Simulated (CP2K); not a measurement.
## NiSi₂: 6 runs along one coordinate

System: NiSi₂ (Fm-3m, 3 atoms in the cell).
Method: Kohn-Sham DFT of a periodic cell, PBEsol, GTH-PBE with UZH-TZVP basis (short-range sets on d metals), spin-polarised (CP2K 2026.2).

The 6 runs differ only in the geometry, by an even scaling of the cell at fixed fractional positions. The structure derives from an entry of the Crystallography Open Database.

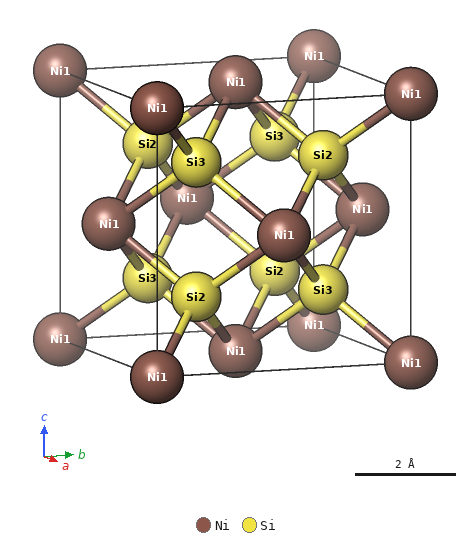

Figure 1. The structure of run 4 (ball-and-stick view of the cell 4 times as large as that of the calculation, set on its symmetry axes, seen slightly off an axis; atoms are numbered from 1 in the order of the input). An atom can appear more than once, as a periodic image.

## Input of run 4
```
&GLOBAL
  PROJECT si2ni_eos
  RUN_TYPE ENERGY_FORCE
  PRINT_LEVEL LOW
&END GLOBAL
&FORCE_EVAL
  METHOD QS
  STRESS_TENSOR ANALYTICAL
  &DFT
    BASIS_SET_FILE_NAME BASIS_MOLOPT_UCL
    BASIS_SET_FILE_NAME BASIS_MOLOPT_UZH
    POTENTIAL_FILE_NAME GTH_POTENTIALS
    UKS T
    MULTIPLICITY 3
    WFN_RESTART_FILE_NAME previous-RESTART.kp
    &MGRID
      CUTOFF 600
      REL_CUTOFF 60
      NGRIDS 5
    &END MGRID
    &QS
      METHOD GPW
      EPS_DEFAULT 1.0E-10
    &END QS
    &KPOINTS
      SCHEME MONKHORST-PACK 9 9 9
      GAMMA_CENTERED T
      SYMMETRY T
      SYMMETRY_BACKEND SPGLIB
    &END KPOINTS
    &SCF
      SCF_GUESS RESTART
      EPS_SCF 1.0E-6
      MAX_SCF 150
      ADDED_MOS 15 17
      CHOLESKY OFF
      EPS_EIGVAL 1.0E-7
      &DIAGONALIZATION ON
        ALGORITHM STANDARD
      &END DIAGONALIZATION
      &MIXING ON
        METHOD PULAY_MIXING
        ALPHA 0.4
        BETA 1.5
        NBUFFER 6
      &END MIXING
      &SMEAR ON
        METHOD FERMI_DIRAC
        ELECTRONIC_TEMPERATURE [K] 580.226
      &END SMEAR
    &END SCF
    &XC
      &XC_FUNCTIONAL
        &PBE
          PARAMETRIZATION PBESOL
        &END PBE
      &END XC_FUNCTIONAL
    &END XC
    &PRINT
      &KPOINTS ON
      &END KPOINTS
      &MULLIKEN ON
      &END MULLIKEN
      &MO ON
        ENERGIES T
        OCCUPATION_NUMBERS T
        &EACH
          QS_SCF 0
        &END EACH
        ADD_LAST NUMERIC
      &END MO
    &END PRINT
  &END DFT
  &SUBSYS
    &CELL
      A 3.8479353562 0.0000000000 0.0000000000
      B 1.9239676781 3.3324097706 0.0000000000
      C 1.9239676781 1.1108032568 3.1418260619
      PERIODIC XYZ
    &END CELL
    &COORD
      SCALED
      Ni  0.0000000000 0.0000000000 0.0000000000
      Si  0.7500000000 0.7500000000 0.7500000000
      Si  0.2500000000 0.2500000000 0.2500000000
    &END COORD
    &KIND Ni
      BASIS_SET TZVP-MOLOPT-SR-GTH-q18
      POTENTIAL GTH-PBE-q18
      MAGNETIZATION 1.0
    &END KIND
    &KIND Si
      BASIS_SET TZVP-MOLOPT-PBE-GTH-q4
      POTENTIAL GTH-PBE-q4
      POTENTIAL_FILE_NAME POTENTIAL_UZH
    &END KIND
    &PRINT
      &ATOMIC_COORDINATES ON
      &END ATOMIC_COORDINATES
      &CELL ON
      &END CELL
    &END PRINT
  &END SUBSYS
  &PRINT
    &FORCES ON
    &END FORCES
    &STRESS_TENSOR ON
    &END STRESS_TENSOR
  &END PRINT
&END FORCE_EVAL
```

Command:
```bash
OMP_NUM_THREADS=1 cp2k.psmp -i si2ni_eos.inp -o si2ni_eos.out
```

Lattice vectors (Å) and fractional positions of run 4:
```
   3.847935    0.000000    0.000000
   1.923968    3.332410    0.000000
   1.923968    1.110803    3.141826
Ni  0.000000  0.000000  0.000000
Si  0.750000  0.750000  0.750000
Si  0.250000  0.250000  0.250000
```

Run 2 differs from it as follows:
```diff
-      A 3.8479353562 0.0000000000 0.0000000000
-      B 1.9239676781 3.3324097706 0.0000000000
-      C 1.9239676781 1.1108032568 3.1418260619
+      A 3.7709559089 0.0000000000 0.0000000000
+      B 1.8854779544 3.2657436137 0.0000000000
+      C 1.8854779544 1.0885812045 3.0789726064
```

## Results, with one run withheld

| run | volume per atom (Å³) | free energy per atom, from the lowest run given (meV) | pressure (GPa) |
| --- | --- | --- | --- |
| 1 | 12.376 | 25.53 | 11.20 |
| 2 | 12.639 | ? | ? |
| 3 | 12.902 | 1.51 | 3.66 |
| 4 | 13.429 | 0.00 | −2.55 |
| 5 | 13.692 | 6.43 | −5.23 |
| 6 | 13.956 | 17.07 | −7.68 |

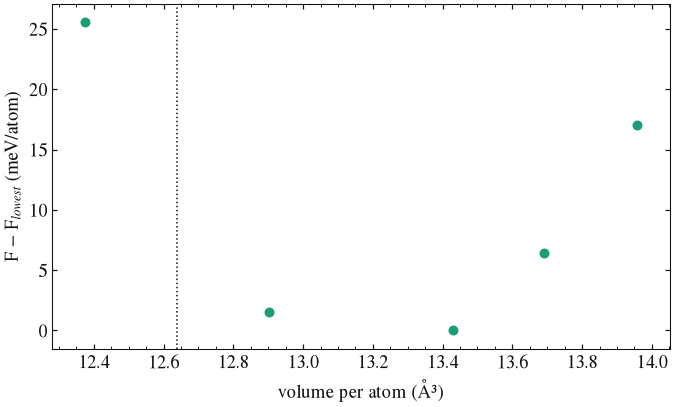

Figure 2. Free energy per atom of the runs given; the dotted line marks run 2.

Fit the runs given and predict run 2.

A cubic polynomial in V^(−2/3) (the Birch–Murnaghan form), fitted to the 5 runs given, misses them by at most 0.01 meV per atom. With x = V^(−2/3) − 0.17859 Å⁻², it reads F = −1.7504 − 397.97 x + 4.4375e+05 x² − 1.1715e+05 x³ (meV per atom). At run 2 it gives 10.42 meV per atom, and the run itself gives 10.43. The slope of the fit gives a pressure −dF/dV of 7.25 GPa there, and the run prints 7.25 GPa. The fit has its minimum at 13.200 Å³ per atom, where V d²F/dV² gives 153 GPa: the bulk modulus at this level, since symmetry fixes the shape and the positions.

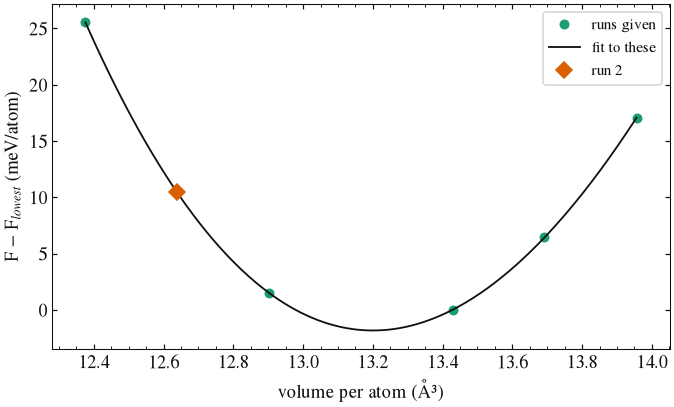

Figure 3. The fit and the withheld run.

## Some lines of the output (run 2)
```
[...]
 CELL| Volume [angstrom^3]:                                            37.917471
 CELL_REF| Volume [angstrom^3]:                                        37.917471
                        Smear method:                                FERMI_DIRAC
  Step     Update method      Time    Convergence         Total energy    Change
  Fermi energy:                                                 0.42260794109371
  Total energy:                                              -177.00394027043689
  Total energy (extrapolated to T->0):                       -177.00377540633747
 MO| E(Fermi):            0.422608 a.u.         11.499747 eV
 MO| Band gap:            0.005729 a.u.          0.155907 eV
 MO| Band gap:            0.008833 a.u.          0.240352 eV
 MO| Band gap:            0.008185 a.u.          0.222718 eV
 MO| Band gap:            0.011960 a.u.          0.325454 eV
 MO| Band gap:            0.005666 a.u.          0.154173 eV
 MO| Band gap:            0.004511 a.u.          0.122753 eV
```

Run times: 6 timed runs behind this (PBEsol single point; inputs of 3 atoms) took 2.1 to 2.5 min of wall time each (median 2.3 min), on one thread of Arm Neoverse V1. The hosts were shared with other jobs, which can slow a run.
